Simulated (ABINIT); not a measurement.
**TiO2: geometry relaxation (part 4 of 4)**

The same run, continued: TiO2 (I4₁/amd, 6 atoms in the cell); Kohn-Sham DFT of a periodic cell, PBEsol, JTH PAW PBE v2.0, no spin polarisation (ABINIT 10.8.3); cutoff 625.86 eV, 5×5×5 k-mesh, fermi-dirac of 0.05 eV. The structure derives from an entry of the Crystallography Open Database.

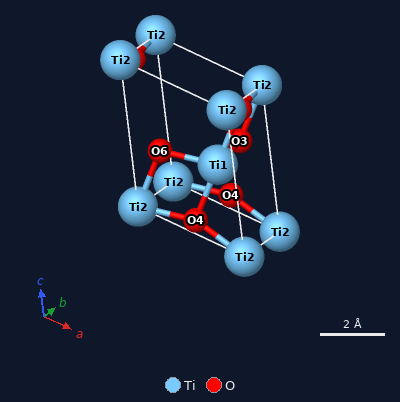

*The geometry at step 4 of the log (ball-and-stick view of the reduced cell, seen slightly off an axis; atoms are numbered from 1 in the order of the input).*

### Trajectory as extended XYZ, continued
```
6
Lattice="-1.8876 1.8876 4.7669 1.8876 -1.8876 4.7669 1.8876 1.8876 -4.7669" Properties=species:S:1:pos:R:3:forces:R:3 step=2 energy=-4950.92537
Ti    0.0000    1.8876    2.3834    0.0000   0.0000   0.0000
Ti    0.0000    0.0000    0.0000    0.0000   0.0000   0.0000
O     0.0000    0.0000    7.5533    0.0000   0.0000  -0.0170
O     0.0000    1.8876    0.4030    0.0000   0.0000  -0.0170
O     0.0000    1.8876    4.3639    0.0000   0.0000   0.0170
O     0.0000    0.0000    1.9805    0.0000   0.0000   0.0170
6
Lattice="-1.8869 1.8869 4.7741 1.8869 -1.8869 4.7741 1.8869 1.8869 -4.7741" Properties=species:S:1:pos:R:3:forces:R:3 step=3 energy=-4950.92565
Ti    0.0000    1.8869    2.3870    0.0000   0.0000   0.0000
Ti    0.0000    0.0000    0.0000    0.0000   0.0000   0.0000
O     0.0000    0.0000    7.5643    0.0000   0.0000   0.0183
O     0.0000    1.8869    0.4031    0.0000   0.0000   0.0183
O     0.0000    1.8869    4.3709    0.0000   0.0000  -0.0183
O     0.0000    0.0000    1.9839    0.0000   0.0000  -0.0183
6
Lattice="-1.8869 1.8869 4.7787 1.8869 -1.8869 4.7787 1.8869 1.8869 -4.7787" Properties=species:S:1:pos:R:3:forces:R:3 step=4 energy=-4950.92581
Ti    0.0000    1.8869    2.3893    0.0000   0.0000   0.0000
Ti    0.0000    0.0000    0.0000    0.0000   0.0000   0.0000
O     0.0000    0.0000    7.5728    0.0000   0.0000   0.0172
O     0.0000    1.8869    0.4048    0.0000   0.0000   0.0172
O     0.0000    1.8869    4.3739    0.0000   0.0000  -0.0172
O     0.0000    0.0000    1.9846    0.0000   0.0000  -0.0172
6
Lattice="-1.8863 1.8863 4.7892 1.8863 -1.8863 4.7892 1.8863 1.8863 -4.7892" Properties=species:S:1:pos:R:3:forces:R:3 step=5 energy=-4950.92597
Ti    0.0000    1.8863    2.3946    0.0000   0.0000   0.0000
Ti    0.0000    0.0000    0.0000    0.0000   0.0000   0.0000
O     0.0000    0.0000    7.5931    0.0000   0.0000   0.0014
O     0.0000    1.8863    0.4094    0.0000   0.0000   0.0014
O     0.0000    1.8863    4.3798    0.0000   0.0000  -0.0014
O     0.0000    0.0000    1.9852    0.0000   0.0000  -0.0014
```

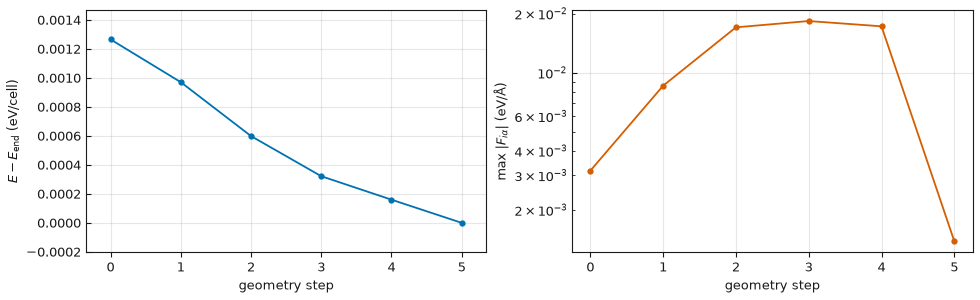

*Progress of the relaxation, step by step (steps are counted from 0).*

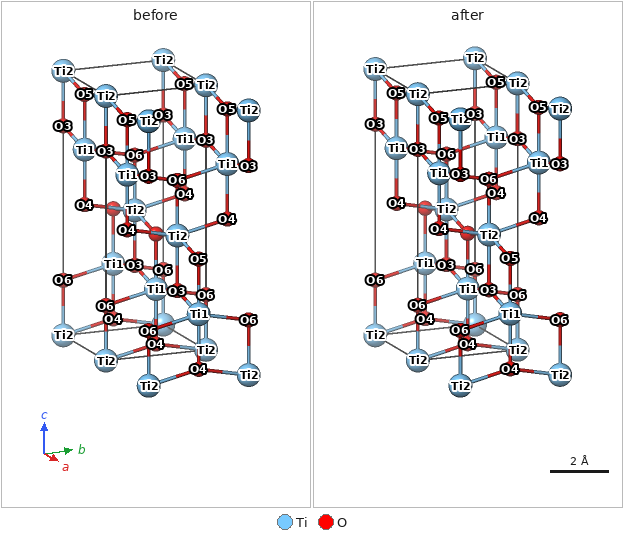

*Before (left) and after (right) the relaxation, at one scale (ball-and-stick view of the cell 2 times as large as that of the calculation, set on its symmetry axes, repeated 2 × 1 × 1, seen slightly off an axis).*

Over 5 geometry steps the energy falls by 1.3 meV per cell of the calculation. Largest force component: 0.0032 eV/Å at the start, 0.0014 eV/Å at the end. The largest moves relative to the cell, 0.008 Å, are those of O3, O4, O5 and O6. Ti stays in place. The drawn cell changes as follows: a = b 3.784 → 3.773 Å (−0.3 %), c 9.515 → 9.578 Å (+0.7 %); the volume changes by +0.1 %. Distances before and after: Ti1–O4 1.980 → 1.985 Å. The space group stays I4_1/amd (No. 141). (Atoms are counted from 1 in the order of the input.)

The run was set up as follows.

### The input
```
# Pseudopotentials
pp_dirpath "./"
pseudos "Ti.GGA_PBE-JTH.xml, O.GGA_PBE-JTH.xml"

# Structure
acell 3*1.0
rprim
    -3.5755508004     3.5755508004     8.9899940927
     3.5755508004    -3.5755508004     8.9899940927
     3.5755508004     3.5755508004    -8.9899940927
ntypat 2
znucl 22 8
natom 6
typat 1 1 2 2 2 2
xcart
     0.0000000000     3.5755508004     4.4949970463
     0.0000000000     0.0000000000     0.0000000000
     0.0000000000     0.0000000000    14.2383526440
     0.0000000000     3.5755508004     0.7533615050
     0.0000000000     3.5755508004     8.2366325877
     0.0000000000     0.0000000000     3.7416355414
chkprim 0
chksymtnons 0
tolsym 1.0e-6

# Plane-wave basis
ecut 625.861884 eV
pawecutdg 45.0
pawxcdev 0
pawovlp -1

# k points
kptopt 1
ngkpt 5 5 5
nshiftk 1
shiftk 0.0 0.0 0.0

# Exchange and correlation
ixc -116133

# Bands and occupations
nband 29
occopt 3
tsmear 0.05 eV

# SCF cycle
nstep 100
tolvrs 1.0e-9

# Output
iomode 3
prtwf 0
prtden 0
prteig 0
prtebands 0

# Relaxation
ionmov 22
ntime 60
tolmxf 0.0001
optcell 2
dilatmx 1.08
ecutsm 0.5
```

Launch command:
```bash
abinit run.abi > log 2>&1
```

### Summary

- outcome: converged
- space group (tolerance 0.01 Å): I4₁/amd (141)
- electrons treated: 48
- free energy: −4950.9260 eV
- Fermi energy: 4.299 eV
- gap on the k-point mesh: 2.11 eV
- pressure: −0.01 GPa
- final volume: 68.16 Å³
- largest force (length of the vector) at the end: 0.001 eV/Å
- final cell: a = 5.482 Å, b = 5.482 Å, c = 5.482 Å, α = 139.75°, β = 139.75°, γ = 58.24°
- hardware: 1 thread of Arm Neoverse V2, 24 GiB of memory available, shared host
- wall time: 11 min
- peak memory: 0.28 GiB
